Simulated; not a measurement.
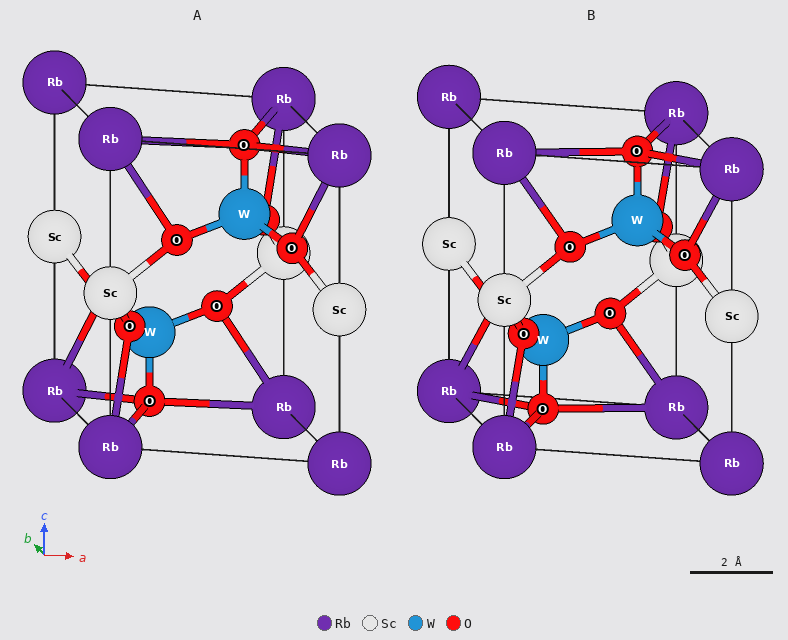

Two geometries of a crystal of RbScW2O8 (set up in P-3m1): one is the relaxed structure, the other was perturbed away from it. A ball-and-stick model of the cell of the calculation, seen slightly off an axis.

These are results of DFT PBE+U, scalar-relativistic, plane waves, PAW, not measurements. Set-up: plane-wave cutoff 420 eV; k-point mesh 6 × 6 × 4; occupations gaussian; smearing width 0.02 eV; U W 6.2 eV; no spin polarisation.

Which is the distorted one, and what does the distortion cost?

Structure B is the perturbed one. The volume is changed by −6.0 %. The cell's shape and the atoms are relaxed at that volume. Energy change: +4.9 meV per atom. The pressure goes from 0.0 to 1.5 GPa. The volume changes by −6.0 %, with a = b 5.897 → 5.850 Å (−0.8 %), c 7.841 → 7.487 Å (−4.5 %). The largest moves relative to the cell, 0.18 Å, are those of O atoms. Largest moves by element: O 0.18 Å, W 0.10 Å. Sc and Rb stay in place. Near-neighbour distances before and after: O–Rb 3.159 → 2.998 Å, O–Rb 3.423 → 3.382 Å, O–Sc 2.103 → 2.090 Å, O–W 1.805 → 1.801 Å. The space group stays P-3m1 (No. 164).

Wall-clock times with 12 atoms in the input: PBE+U cell relaxation, 23 s; PBE+U fixed-volume relaxation, 26 s. They ran on 2 threads of AMD EPYC 9R45 (Zen 5). Each time covers all that its run computed. The hosts were shared, and the program was a development build.
